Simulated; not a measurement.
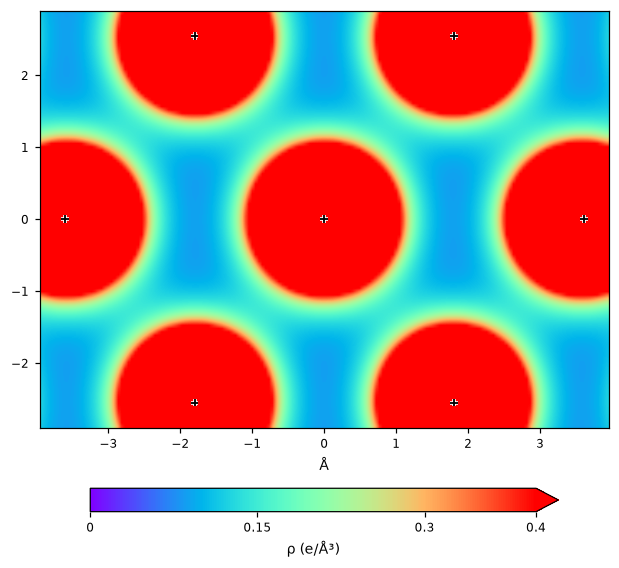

The valence pseudo-density on a plane through atoms (crosses mark nuclei in the plane).

Method: Kohn-Sham DFT of a periodic cell, PBE, built-in PAW.

Candidates:
A. Cd, a = 3.61 Å, b = 3.61 Å, c = 3.61 Å, α = 90.00°, β = 90.00°, γ = 90.00°. Space group Im-3m; a cell that goes back to a database of computed crystals (as listed there, or changed since), not necessarily the ambient phase.
B. Ti, a = 4.57 Å, b = 4.57 Å, c = 2.83 Å, α = 90.00°, β = 90.00°, γ = 120.00°. Space group P6/mmm; a cell that goes back to a database of computed crystals (as listed there, or changed since), not necessarily the ambient phase.
C. Co, a = 2.50 Å, b = 2.50 Å, c = 8.08 Å, α = 90.00°, β = 90.00°, γ = 120.00°. Space group P6₃/mmc; a cell that goes back to a database of computed crystals (as listed there, or changed since), not necessarily the ambient phase; spin-polarised.

> Which system is this?

Candidate A: Cd on the (101) plane of the conventional cell, which holds Cd. Cd–Cd (3.12 Å): ρ at the midpoint is about 0.15 e/Å³.

Wall times: PBE relaxation (3 atoms), 1.8 s; PBE cell relaxation (2 runs), 2.2 to 57 s each. They ran on 2 threads of Arm Neoverse V2. This isn't a like-for-like benchmark. The hosts were shared with other jobs. The program was a development build.
